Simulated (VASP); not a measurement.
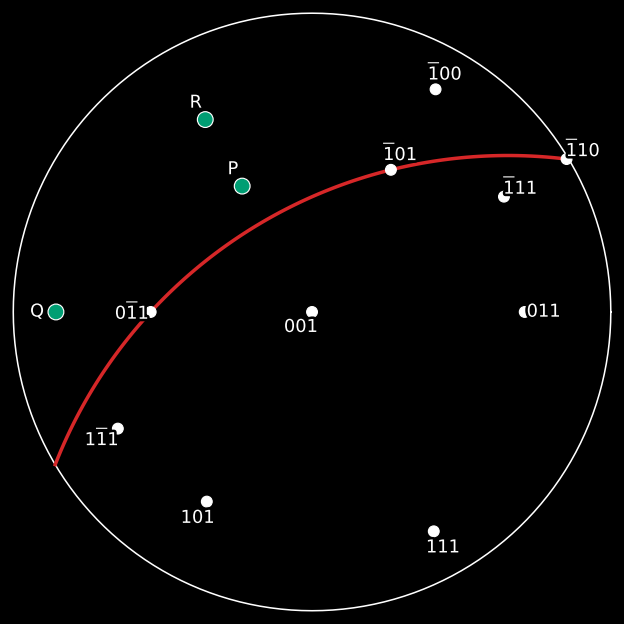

Crystal: CoO₂, a cell listed in the Materials Project, as set up for an electronic-structure calculation. Stereographic projection of plane normals (upper hemisphere) centred on (0 0 1). Symmetry computed with spglib at a tolerance of 0.002 Å; standard conventional cell.

a = 2.737 Å, b = 2.820 Å, c = 5.154 Å, α = 75.28°, β = 75.09°, γ = 60.98°.

Index the poles marked P, Q, R.

P is (−1 −1 1), 51.4° from the centre; Q is (0 −1 0), 81.2° from the centre; R is (−1 −1 0), 72.7° from the centre.

Which zone does the coloured great circle trace?

The zone [1 1 1]: its poles satisfy h + k + l = 0.

What is the angle between the normals of (−1 −1 1) and (0 −1 0), and what are their d_hkl = 1/|g|?

61.9°; d = 1.872 Å and 2.437 Å.

Timing: the PBE single point behind this (3 atoms in its input) took 6.4 min of wall time on one MPI rank of Intel Xeon Platinum 8559C (Emerald Rapids). Launch command: `mpirun -np 1 vasp_std > vasp.out`. The host was shared with other jobs.
